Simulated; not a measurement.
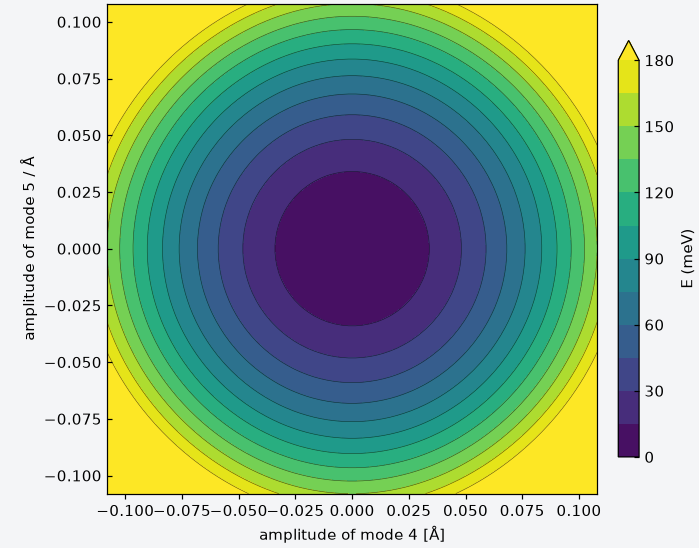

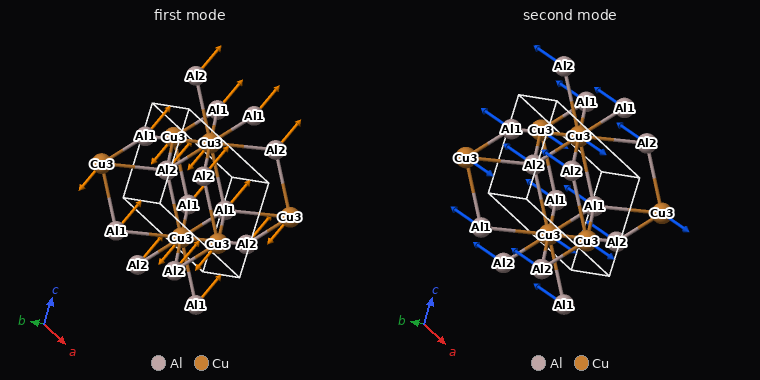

Energy landscape of Al2Cu (Fm-3m, No. 225; 3 atoms in the cell). The energy is mapped over two normal modes frozen in (zone-centre modes of the 3-atom cell of this scan). First axis: amplitude of mode 4 (265 cm⁻¹), largest displacement. Second axis: amplitude of mode 5 (265 cm⁻¹), largest displacement. Nothing is relaxed (the cell and all other modes fixed). Grid: 9 × 9 points; 15 points were computed and 66 follow by symmetry. Points are written as (first, second). Energies: meV per cell, counted from the lowest grid point. The calculation used an electronic-structure code, DFT PBEsol, scalar-relativistic, plane waves, PAW. Settings: cutoff 520 eV, k-mesh 14×14×14, gaussian smearing 0.15 eV, no spin polarisation.

The picture shows filled contours, one colour for all values above the top of the scale. Between grid points the surface is interpolated. The second picture is the structure at the lowest point

Q: What does the map say about the system?

A: The lowest grid point is at (0.000 Å, 0.000 Å). No other kind of well shows on this grid. The highest grid point, (−0.108 Å, −0.108 Å), lies 317 meV above the lowest.

The input of one point:

```yaml
crystal:
  lattice:
    - [-2.0246107077, 2.0246107077, 2.863159453]
    - [2.0246107077, -2.0246107077, 2.863159453]
    - [2.0246107077, 2.0246107077, -2.863159453]
  atoms:
    - { symbol: Al, position: [0.75, 0.25, 0.5] }
    - { symbol: Al, position: [0.25, 0.75, 0.5] }
    - { symbol: Cu, position: [0.5, 0.5, 0.0] }
basis:
  ecutwfc: 520.0
kpoints:
  mp_grid: { grid: [14, 14, 14] }
hamiltonian:
  xc: pbesol
  pseudopotentials: { kind: paw, paw: { folder: soft_1 } }
scf:
  occupations: { method: gaussian, width: 0.15 }
output:
  forces: true
  stress: true
  eigenvalues: true
```

Each point was launched as `dft run input.yaml --threads 2 --pin off --max-ram 4096MiB --backend cpu --events-out ev --progress --plain --runs-dir out`. The whole map (15 points run) took 15 min on 2 threads of Arm Neoverse N1, on a shared host.
